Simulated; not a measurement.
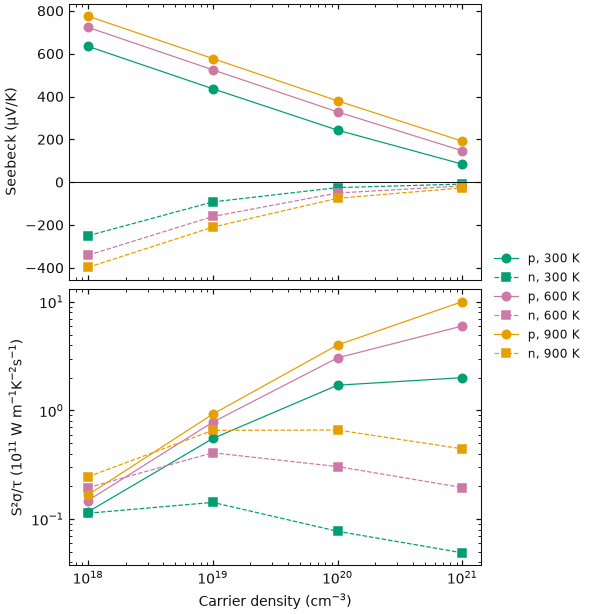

Seebeck coefficient and power factor over the relaxation time against doping (rigid bands, constant relaxation time).

System: GaN, space group F-43m, 2 atoms in the cell.

```cif
data_structure
_symmetry_space_group_name_H-M 'P 1'
_symmetry_Int_Tables_number 1
_cell_length_a 3.2163
_cell_length_b 3.2163
_cell_length_c 3.2163
_cell_angle_alpha 60.000
_cell_angle_beta 60.000
_cell_angle_gamma 60.000
_cell_volume 23.53
loop_
_atom_site_label
_atom_site_type_symbol
_atom_site_fract_x
_atom_site_fract_y
_atom_site_fract_z
_atom_site_occupancy
Ga1 Ga 0.00000 0.00000 0.00000 1
N1 N 0.75000 0.75000 0.75000 1
```

DFT PBE, scalar-relativistic, plane waves, PAW, no spin polarisation, 10×10×10 k mesh, 420 eV cutoff.

What are the Seebeck coefficients at 300 K and 10¹⁹ cm⁻³, and what do they say about the bands?

Answer. At 300 K and 10¹⁹ cm⁻³ the Seebeck coefficient is 436 μV/K for holes and −92 μV/K for electrons; the larger size for holes shows the larger density-of-states mass of the valence band.

How does the Seebeck coefficient move with doping and temperature?

Answer. At 300 K it goes from 634 to 84 μV/K for holes and from −250 to −9 μV/K for electrons between 10¹⁸ cm⁻³ and 10²¹ cm⁻³, so its size falls as carriers are added. At 10¹⁹ cm⁻³ the hole value goes from 436 to 577 μV/K on heating to 900 K.

Which case has the largest power factor over τ?

Answer. The largest power factor over τ is for p type at 10²¹ cm⁻³ and 900 K, about 10 × 10¹¹ W m⁻¹ K⁻² s⁻¹.

The bands are interpolated from a finite k mesh, so the values are approximate.

Cost: the PBE single point behind this (2 atoms in its input) took 1.7 min (wall time) on one thread of Arm Neoverse V1, with a peak memory of 0.91 GiB. Launch command: `dft run input.yaml --threads 1 --pin off --max-ram 3072MiB --backend cpu --events-out ev --progress --plain --runs-dir out`. The host was shared, and the program was a development build.
